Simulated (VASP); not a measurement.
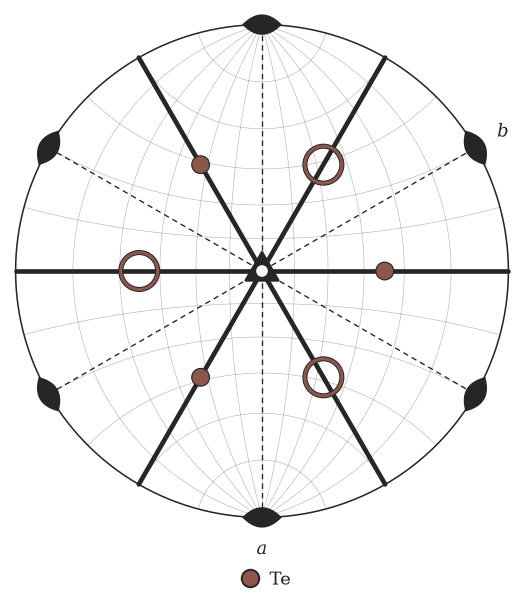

Crystal: HfTe2, a cell listed in the Materials Project, as set up for an electronic-structure calculation. Directions from one hafnium atom at (0, 0, 0) to its bonded neighbours, in stereographic projection down c (filled: above the plane of the page or in it, open: below). The drawing is computed from the coordinates (standard cell, symmetry found to 0.002 Å).

Neighbours are counted up to 3.70 Å for Te. The symmetry elements of the site are drawn in: heavy lines are mirror planes (a heavy rim: a mirror in the plane of the page); lens, triangle, square and hexagon are 2-, 3-, 4- and 6-fold axes, a lens in an open square is −4, a triangle in an open hexagon −6; thin dashed diameters join the ends of axes that lie in the page; a small open circle marks inversion.

```yaml
crystal:
  lattice:
    - [3.99240, 0.00000, 0.00000]
    - [-1.99620, 3.45752, 0.00000]
    - [0.00000, 0.00000, 7.03236]
  atoms:
    - { symbol: Hf, position: [0.00000, 0.00000, 0.00000] }
    - { symbol: Te, position: [0.66667, 0.33333, 0.75270] }
    - { symbol: Te, position: [0.33333, 0.66667, 0.24730] }
```

How many neighbours are there, and at what angles?

Answer. 6: 6 Te at 2.89 Å. Angles between bonds: 87° (6×), 93° (6×), 180° (3×).

What is the site's symmetry in the crystal?

Answer. Point group -3m (D3d), order 12: one threefold axis, three twofold axes, three mirror planes, an inversion centre. In P-3m1, No. 164 this is Wyckoff position 1a.

The PBE single point behind this (3 atoms in its input) needed 63 s of wall time on one MPI rank of Intel Xeon Platinum 8488C (Sapphire Rapids). Launch command: `mpirun -np 1 vasp_std > vasp.out`. The host was shared, so the time is rough.
